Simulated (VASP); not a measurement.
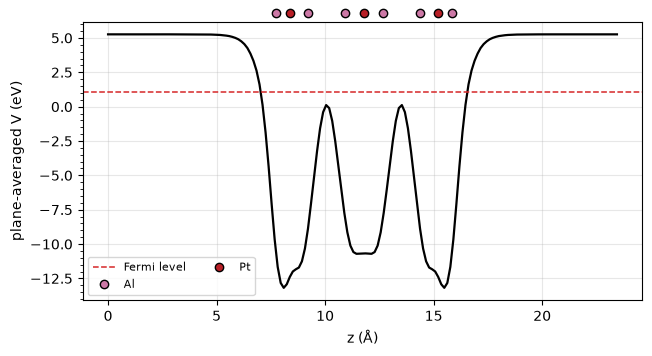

Al2Pt (slab). Plane average of the electrostatic potential (local pseudopotential plus Hartree) felt by an electron across the slab. Circles mark the heights of the atoms.

All numbers below come from Kohn-Sham DFT of a periodic cell, PBE, VASP PAW PBE potentials, recommended (VASP 6.6.1).

Core electrons are frozen (PAW), and the valence fields are smoothed inside the atomic spheres.

```cif
data_structure
_symmetry_space_group_name_H-M 'P 1'
_symmetry_Int_Tables_number 1
_cell_length_a 4.2047
_cell_length_b 4.2047
_cell_length_c 23.5829
_cell_angle_alpha 90.000
_cell_angle_beta 90.000
_cell_angle_gamma 120.000
_cell_volume 361.08
loop_
_atom_site_label
_atom_site_type_symbol
_atom_site_fract_x
_atom_site_fract_y
_atom_site_fract_z
_atom_site_occupancy
Al1 Al 0.00000 0.00000 0.32804 1
Al2 Al 0.33333 0.66667 0.39091 1
Al3 Al 0.66667 0.33333 0.46344 1
Al4 Al 0.00000 0.00000 0.53656 1
Al5 Al 0.33333 0.66667 0.60909 1
Al6 Al 0.66667 0.33333 0.67196 1
Pt1 Pt 0.66667 0.33333 0.35593 1
Pt2 Pt 0.33333 0.66667 0.50000 1
Pt3 Pt 0.00000 0.00000 0.64407 1
```

**How far above the Fermi level of the calculation is the vacuum level?**

4.2 eV.

**What are the slab's thickness and the vacuum gap?**

The outermost nuclei are 8.1 Å apart, in 9 atomic planes; the rest of the cell's height, 15.5 Å, is vacuum.

Run time: the PBE single point behind this (9 atoms in its input) needed 5 min of wall time on one MPI rank of Intel Xeon Platinum 8488C (Sapphire Rapids). Command: `mpirun -np 1 vasp_std > vasp.out`. The host was shared with other jobs.
